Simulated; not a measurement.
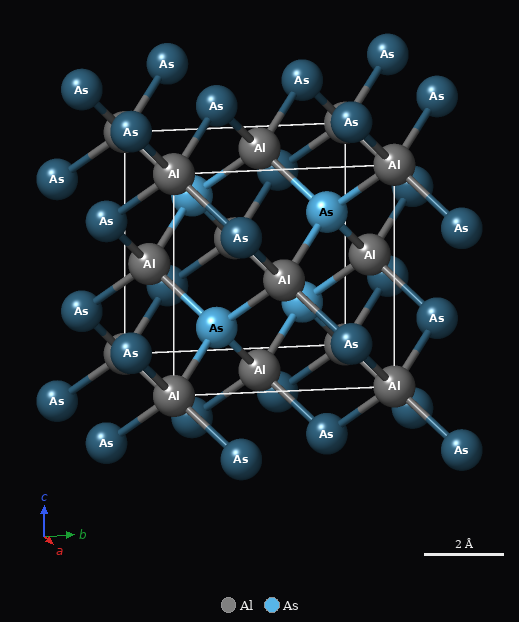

Figure 1. The input geometry (ball-and-stick view of the cell 4 times as large as that of the calculation, set on its symmetry axes, seen slightly off an axis; neighbours outside the cell are drawn fainter). Near neighbours in the crystal (not all of them lie inside the picture): Al has 4 As at 2.48 Å; As has 4 Al at 2.48 Å.

Single-point calculation of AlAs

- system: AlAs (F-43m, 2 atoms in the cell)
- method: DFT, r2SCAN, plane waves, PAW, no spin polarisation

The structure derives from a Materials Project entry.

### The input
```yaml
crystal:
  lattice:
    - [0.0, 2.863956259, 2.863956259]
    - [2.863956259, 0.0, 2.863956259]
    - [2.863956259, 2.863956259, 0.0]
  atoms:
    - { symbol: Al, position: [0.0, 0.0, 0.0] }
    - { symbol: As, position: [0.25, 0.25, 0.25] }
basis:
  ecutwfc: 420
kpoints:
  mp_grid: { grid: [8, 8, 8] }
hamiltonian:
  xc: r2scan
scf:
  occupations: { method: tetrahedron }
output:
  forces: true
  eigenvalues: true
  stress: true
```

Hardware: 4 threads of Intel Xeon @ 2.50GHz (Skylake/Cascade Lake), 32 GiB of memory available, shared host.

Command:
```bash
dft run input.yaml --threads 4 --pin off --max-ram 8192MiB --backend cpu --events-out ev --progress --plain --runs-dir out
```

### Output
```
Warning: output.forces, output.stress, relax.cell or npt_langevin: where a Kohn–Sham band that disperses or a degenerate level is filled in part under the method tetrahedron, the forces or the stress that this run publishes need not agree with its energy (scf.occupations.method in the input reference, under Limitations); prefer a smearing scheme for the forces or the stress
Warning: basis.ecutwfc = 420 eV is below the records' recommended 500 eV, and the density's cutoff is lower with it unless basis.ecutrho_ratio is high enough to keep the records' density cutoff: compare with a run at a higher cutoff
Engine: dft, x86_64-unknown-linux-gnu
Pseudopotentials: kind: paw
Pseudopotential: Al, paw, valence charge 3, recommended cutoff 500 eV (meta_gga), Al.paw
Pseudopotential: As, paw, valence charge 15, recommended cutoff 500 eV (meta_gga), As.paw
Functional definition: r2SCAN
  parameter k0 = 0.174
  parameter k1 = 0.065
  parameter a1 = 4.9479
  exchange = r2scan_x(k0 = k0, k1 = k1, a1 = a1)
  correlation = r2scan_c
Crystal: 2 atoms, lattice volume = 46.982 Å³
Basis set: ecut = 420 eV, 941 PW (Γ), exchange–correlation on 120×120×120 points (64 copies of the dense FFT grid, shifted against one another)
Bands: 13, of which v1, the nominal top of the filled ones, is band 9 counted from 1 (8 counted from 0)
Symmetry: 24 space group operations
Space group: F-43m (ITA 216), of the structure as read, at distance tolerance 3.6e-5 Å
k-points: 29 of 512 (time reversal used)
Non-local potential: Al, projectors of the file, l = 0: 2, l = 1: 2, l = 2: 1
Non-local potential: As, projectors of the file, l = 0: 2, l = 1: 2, l = 2: 3, l = 3: 1
PAW form: soft (Blöchl's): semilocal exchange-correlation on the pseudo side does not see the compensation charge
PAW frozen core: Al, regenerated for the run's functional (the file was generated under x = pbe(κ = 0.804, μ = 0.2195149727645171), c = pbe(β = 0.06672455060314922))
PAW frozen core: As, regenerated for the run's functional (the file was generated under x = pbe(κ = 0.804, μ = 0.2195149727645171), c = pbe(β = 0.06672455060314922))
PAW one-centre angular grid: Al, 302 points (default); XC on 160 Gauss nodes
PAW one-centre angular grid: As, 590 points (default); XC on 160 Gauss nodes
Initial density: superposition of atomic densities (neutral atoms: chi_scale 0, normalization atom), corrected by the library's trained network
Initial wavefunctions: pseudopotential atomic-orbital guess
Functional: x = r2scan, c = r2scan; τ floored in thin density (d = 2e-4 eV/Å³)
SCF iter   1: F=—  HF=-5406.216588 eV  |F-HF|=—  |Δ(HF+E_count)|=         —  Δρ=3.10e-3  dr2=9.13e-3  dr2_τ=8.01e-3  ethr=1.77e-3  ⟨swp⟩=6.1  Hψ=2346  notcnv=0
preconditioner: auto → none  [insulator: Δε(μ)=1.849 eV  Ē_g=10.409 eV  n_scr=14 (ndim 8)  ℏωp=15.3 eV  f_vac=0.008  ε∞_Penn≈3.2]
SCF iter   2: F=—  HF=-5406.235119 eV  |F-HF|=—  |Δ(HF+E_count)|=   1.85e-2  Δρ=1.50e-3  dr2=1.04e-3  dr2_τ=2.83e-5  ethr=5.07e-5  ⟨swp⟩=2.8  Hψ=1024  notcnv=0
SCF iter   3: F=—  HF=-5406.235059 eV  |F-HF|=—  |Δ(HF+E_count)|=   5.95e-5  Δρ=7.02e-4  dr2=1.83e-4  dr2_τ=2.69e-6  ethr=5.77e-6  ⟨swp⟩=3.0  Hψ=754  notcnv=0
SCF iter   4: F=—  HF=-5406.235099 eV  |F-HF|=—  |Δ(HF+E_count)|=   3.99e-5  Δρ=1.08e-4  dr2=3.25e-6  dr2_τ=4.90e-8  ethr=1.02e-6  ⟨swp⟩=2.1  Hψ=583  notcnv=0
SCF iter   5: F=—  HF=-5406.235100 eV  |F-HF|=—  |Δ(HF+E_count)|=   1.33e-6  Δρ=1.84e-5  dr2=1.39e-7  dr2_τ=7.81e-10  ethr=1.81e-8  ⟨swp⟩=2.0  Hψ=609  notcnv=0
SCF iter   6: F=-5406.235101 eV  HF=-5406.235101 eV  |F-HF|=1.02e-8  |Δ(HF+E_count)|=   5.17e-8  Δρ=6.21e-6  dr2=1.07e-8  dr2_τ=1.45e-10  ethr=5.56e-10  ⟨swp⟩=4.0  Hψ=1147  notcnv=0
SCF 1 converged in 6 iterations: F = -5406.235101 eV  dr2 = 1.07e-8
  greatest PAW one-centre occupation: 0.999 electrons in one spin orbital (limit 2), on the As atom at site 1 (counted from 0), in its partial waves of l = 2
```

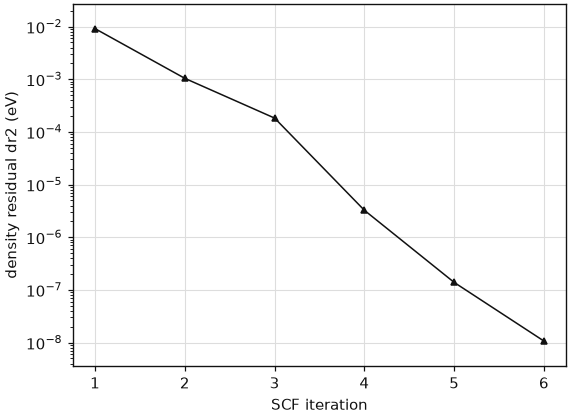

Figure 2. Convergence of the self-consistent field: density residual dr2 against the SCF iteration. The residual falls at every step.

```
SCF converged after 6 iterations
Stability not checked: this state was not tested for a lower state beside it, because cold or Methfessel-Paxton smearing, or corrected tetrahedra, fill the levels in a way that the test cannot read (fill_not_monotonic; see scf.lower_state_search)
Free energy (F): -5406.235101 eV
Harris-Foulkes:  -5406.235101 eV  (|F-HF|=1.02e-8)
Internal energy: -5406.235101 eV  (E = F + TS)
E sigma→0 (E₀):  -5406.235101 eV
Fermi energy:    5.776069 eV
--- Per-component energies (eV) ---
  E_band       = -283.266110
  E_kinetic    = 126.080401
  E_local      = -2142.892052  (includes V_loc(G=0)·N_el)
  E_nonlocal   = -660.394283
  E_hartree    = 1143.759765
  E_xc         = -110.858614
  E_vxc        = -115.195553  (∫ρ·V_xc dr)
  E_paw        = -2321.140276  (= ΣΔE_a)
  E_vpaw       = 216.074490  (= ΣTr[D̂ρ^β])
  E_aug_tail   = 0.000007  (compensation charges beyond the density's cutoff)
  E_vtau       = 5.541895  (kinetic-family band-sum trace: ∫τ·v_τ [+ j·A + Jᵃ·Aᵃ] dr)
  E_ewald      = -1439.272534
  E_core_change = -1.517516  (= ΣΔE_core)
  E_smearing   = -0.000000  (= −TS)
  E_closure    = -0.000000  (closes the sum)
  Σ components = -5406.235101   (vs F -5406.235101, Δ=0.00e0)
--- Forces (eV/Å), atoms counted from 1 ---
  atom   1  Al     0.00000000    -0.00000000     0.00000000
  atom   2  As    -0.00000000     0.00000000     0.00000000
  max |Σ_I F_I| component: 1.78e-16 eV/Å
--- Stress (GPa, compression-positive) ---
       -1.888682       0.000000      -0.000000
        0.000000      -1.888682       0.000000
       -0.000000       0.000000      -1.888682
  P = ⅓ Tr σ = -1.8887 GPa (-18.887 kbar)
--- Band table (eV; the first three rows and the last of 29) ---
  k-point 0: bands = ["-29.1826", "-29.1826", "-29.1826", "-29.1706", "-29.1706", "-6.3447", "5.7761", "5.7761", "5.7761", "8.1838", "10.4319", "10.4319", "10.4319"]
  k-point 1: bands = ["-29.1825", "-29.1825", "-29.1825", "-29.1705", "-29.1705", "-6.1916", "4.3954", "5.6176", "5.6176", "8.9095", "10.7167", "10.7167", "10.8394"]
  k-point 2: bands = ["-29.1824", "-29.1821", "-29.1821", "-29.1705", "-29.1705", "-5.7686", "2.4291", "5.3004", "5.3004", "8.7575", "11.0739", "11.0739", "12.6248"]
  k-point 28: bands = ["-29.1823", "-29.1818", "-29.1807", "-29.1708", "-29.1700", "-4.3689", "0.7038", "2.6456", "3.0149", "10.4841", "11.7660", "11.9481", "12.2994"]
```

### Key numbers

```json
{"quantity": "outcome", "value": "converged"}
{"quantity": "space group (tolerance 0.01 Å)", "value": "F-43m (216)"}
{"quantity": "electrons treated", "value": "18"}
{"quantity": "free energy", "value": "−5406.2351 eV"}
{"quantity": "Fermi energy", "value": "5.776 eV"}
{"quantity": "gap on the k-point mesh", "value": "1.85 eV"}
{"quantity": "pressure", "value": "−1.89 GPa"}
{"quantity": "largest force (length of the vector)", "value": "under 0.001 eV/Å"}
{"quantity": "wall time", "value": "1.4 s (CPU time 4 s)"}
{"quantity": "peak memory", "value": "0.48 GiB"}
```

Settings chosen away from the usual ones: scf.occupations.method set to fermi_dirac (from gaussian); scf.occupations.width set to 0.01 (from 0.02); hamiltonian.xc set to r2scan (from pbe); scf.occupations.width removed; scf.occupations.method set to tetrahedron (from fermi_dirac). These settings are looser than, or depart from, a standard set-up, so the numbers are not reference values for this system. Warnings of the run: the cutoff is below the recommended one.
